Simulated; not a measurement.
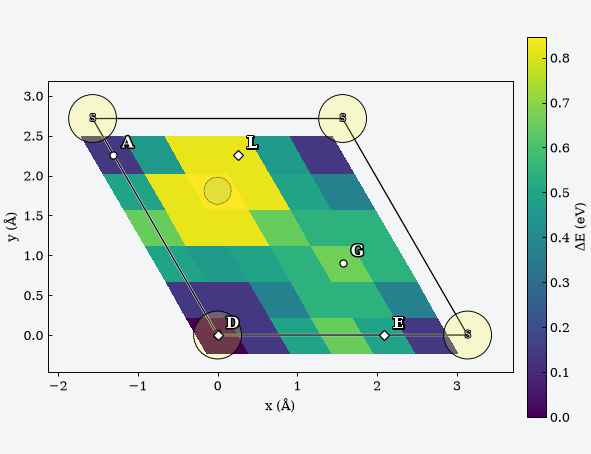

S on a two-dimensional sheet of MoS₂ (1T type) (3 atoms of substrate and one adsorbate in a 1 × 1 cell). S is moved over the surface cell; relaxed at each place: the height of the adsorbate's atoms; substrate rigid; the origin of the map has the adsorbate above S3. Places are given modulo a cell vector. The map is drawn in real space over the plane of the surface. The grid has 6 × 6 points; 10 points were computed and 26 follow by symmetry. All energies are given in eV relative to the lowest grid point. With one adsorbate in each 1 × 1 cell, its nearest image is 3.1 Å away, so neighbouring adsorbates interact. Theory: DFT PBE+D3(BJ), scalar-relativistic, plane waves, PAW. Settings: cutoff 420 eV, k-mesh 9×9×1, gaussian smearing 0.1 eV, spin-polarised.

In the figure: one coloured cell a grid point, labelled circles for the atoms of the top layer and small ones for the second layer, the outline of one cell of the plane, lettered points.

Question: Is L the lowest point of the computed grid?

Answer: No. L lies 0.82 eV above the lowest grid point, which is at the top site over a surface S atom, (0/6, 0/6) of the cell vectors.

Question: Rank the lettered points by energy, lowest first.

Answer: D (0.00 eV), A (0.14 eV), E (0.49 eV), G (0.66 eV), L (0.82 eV).

Question: What kind of point is each of D, G: minimum, saddle, maximum or slope?

Answer: D: minimum; G: maximum. (In these two coordinates alone; a stationary point may lie a little off the grid point.)

PAW datasets: the set soft_1.

Timing: the run behind this (4 atoms in its input) needed 12 min of wall time on one thread of Intel Xeon 6975P-C (Granite Rapids). Command: `dft run input.yaml --threads 1 --pin off --max-ram 3072MiB --backend cpu --events-out ev --progress --plain --runs-dir out`. The host was shared, and the program was a development build.
